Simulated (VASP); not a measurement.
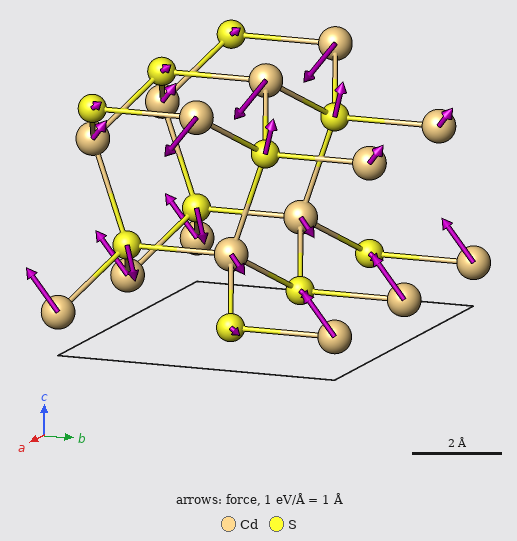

Starting geometry of a slab of composition CdS with the computed forces as purple arrows. Style: ball-and-stick. Shown: the 2 × 1 repeat of the cell, outlined in the plane, without the vacuum, slightly off an axis.

The run lets the atoms move in a fixed cell.

Method: Kohn-Sham DFT of a periodic cell, PBEsol, VASP PAW PBE potentials, recommended (VASP 6.6.1).

The input:
```
  ALGO = Normal
  DIPOL = 0.5 0.5 0.500
  EDIFF = 1E-6
  EDIFFG = -0.02
  ENCUT = 520
  GGA = PS
  IBRION = 2
  IDIPOL = 3
  ISIF = 2
  ISMEAR = 0
  KPAR = 2
  LASPH = True
  LCHARG = False
  LDIPOL = True
  LREAL = False
  LWAVE = False
  NELM = 80
  NSW = 80
  PREC = Accurate
  SIGMA = 0.03
```

Run as
```bash
cat potpaw_PBE.64/Cd/POTCAR potpaw_PBE.64/S/POTCAR > POTCAR
mpirun -np 2 vasp_std > vasp.out
```

What follows when this structure is relaxed?

It isn't relaxed: the largest force vector, on Cd atoms, is 1.25 eV/Å. The final displacements follow the starting forces only in part (cosine between the two patterns 0.71). Over 24 geometry steps the energy falls by 0.901 eV per cell of the calculation. The largest force component goes from 0.98 to 0.015 eV/Å. The largest moves relative to the structure's centre, 0.72 Å, are those of Cd atoms. Largest moves by element: Cd 0.72 Å, S 0.25 Å. The cell doesn't change. Among the contacts that change: Cd–S 2.531 → 2.415 Å, Cd–S 2.526 → 2.619 Å, Cd–S 2.531 → 2.581 Å, Cd–S 2.526 → 2.489 Å. Among the angles between lasting bonds that change: S–Cd–S 109.2° → 123.7°, Cd–S–Cd 109.2° → 95.0°, Cd–S–Cd 109.7° → 96.0°.

Run time: the PBEsol relaxation behind this (8 atoms in its input) took 26 min of wall time on 2 MPI ranks of Intel Xeon 6975P-C (Granite Rapids). The host was shared with other jobs, which can slow a run.
